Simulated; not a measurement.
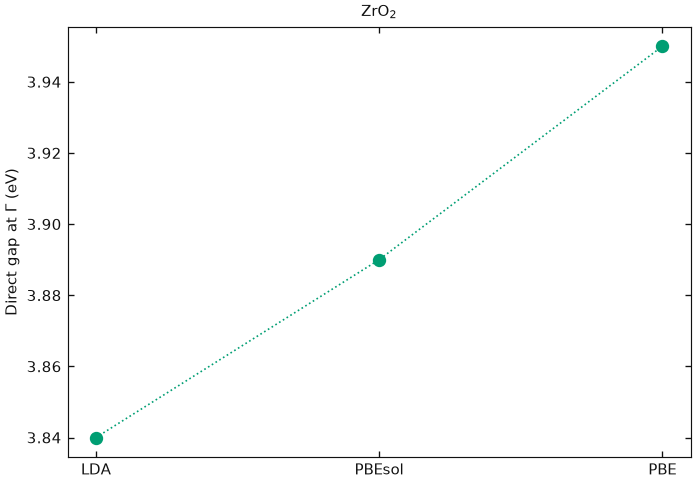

Direct gap at Γ, by several methods on one cell of fluorite-type ZrO₂, space group Fm-3m, 3 atoms in the primitive cell, volume scaled by a factor 0.98; cubic a = 5.056 Å. All runs are without spin-orbit coupling and carry no moments. The cell is at 9 GPa in PBE. The smallest gap is indirect or lies off these points.

| method | program | Γ (eV) |
| --- | --- | --- |
| LDA | unnamed code | 3.84 |
| PBEsol | unnamed code | 3.89 |
| PBE | unnamed code | 3.95 |

**One method is left out: r2SCAN. Predict its row. It was run as: r2SCAN, built-in PAW, 9×9×9 k mesh, 500 eV cutoff, Fermi-Dirac smearing of 0.05 eV.**

A meta-GGA of this kind opens the gap over the LDA and GGA values shown, the highest of which is 3.95 eV (PBE) at Γ. r2SCAN gives 4.50 eV at Γ, which is +0.55 eV from PBE at Γ.

**How do the methods rank at Γ?**

From low to high: LDA 3.84, PBEsol 3.89, PBE 3.95, r2SCAN 4.50 eV. Too close to rank are LDA against PBEsol (different potentials and cutoffs).

Settings. LDA: JTH PAW LDA, 9×9×9 k mesh, 1380 eV cutoff, Fermi-Dirac smearing of 0.05 eV. PBEsol: built-in PAW, 9×9×9 k mesh, 420 eV cutoff, Fermi-Dirac smearing of 0.05 eV. PBE: built-in PAW, 9×9×9 k mesh, 420 eV cutoff, Fermi-Dirac smearing of 0.05 eV.

These are four of the 10 methods that were run on this cell. LDA, GGA and most meta-GGA functionals understate gaps. The usual form of ZrO2 is monoclinic (baddeleyite). PBEsol and r2SCAN: the PAW data sets were made with another functional. Over all k points computed the smallest gap is 3.35 eV in LDA, 3.39 eV in PBEsol, 3.47 eV in PBE and 4.00 eV in r2SCAN, from the valence top at (0, 0.444, −0.444) in reduced coordinates to the conduction bottom at Γ, and a mesh with an odd division can miss a smaller one.

Wall-clock times with 3 atoms in the input: PBEsol single point, 1.9 s on one thread; PBE single point, 2.3 s on one thread; r2SCAN single point, 2.5 s on one thread; LDA single point, 2.6 s on 2 threads. They ran on Arm Neoverse V1 or Intel Xeon at 2.3 GHz. Launch command of the longest: `dft run input.yaml --threads 2 --pin off --max-ram 5120MiB --backend cpu --events-out ev --progress --plain --runs-dir out`. This isn't a like-for-like benchmark. The hosts were shared with other jobs. The program was a development build.
